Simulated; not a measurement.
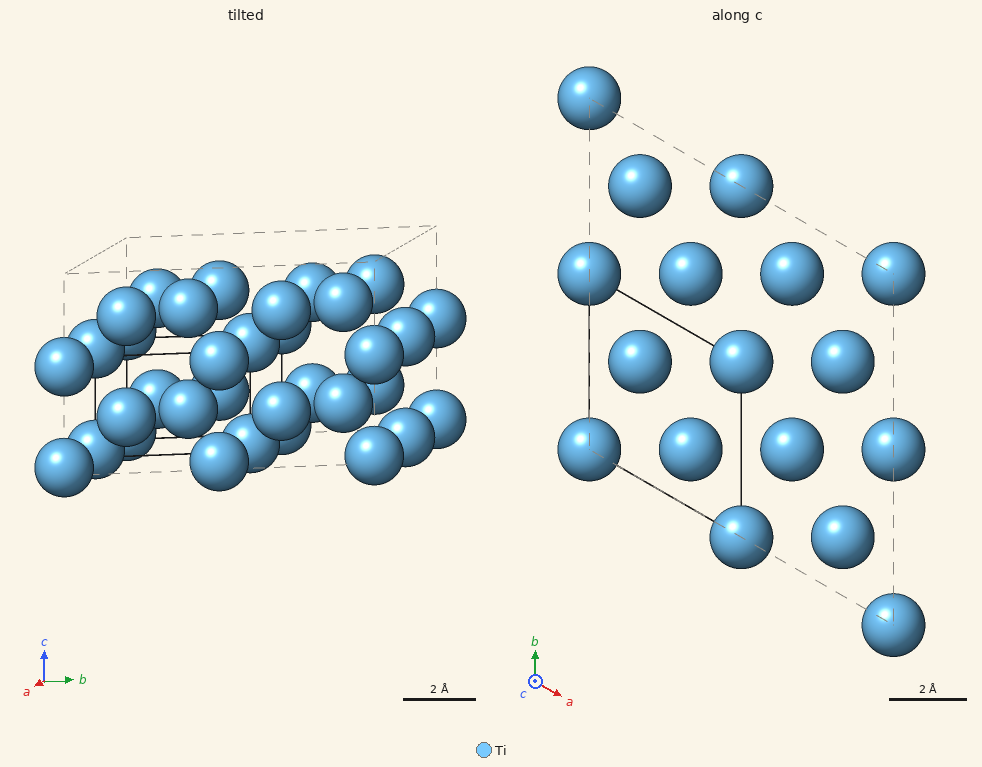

Drawn in the spheres-only manner and seen slightly off an axis and along the c axis. The conventional unit cell (solid box) is repeated to 2×2×2 cells. Cell: a = 4.567 Å, b = 4.567 Å, c = 2.826 Å, α = 90.00°, β = 90.00°, γ = 120.00°.

The element is titanium. Its lattice is primitive hexagonal, its space group P6mm (No. 183). The cell holds three atoms. Every Ti atom has eight Ti at about 2.6 to 2.9 Å as neighbours. Some metal-metal contacts may not be counted.

It goes back to a structure listed in the Materials Project. The cell was then strained or its atoms displaced on purpose. It was the input of a calculation with the program.

At this level of theory the cell isn't at rest (forces up to 1.2 eV/Å), so its distances can differ from those at equilibrium, the more so the softer the solid.

Time and hardware: the PBE single point behind this (3 atoms in its input) took 25 s (wall time) on one thread (processor not recorded). The program was a development build.
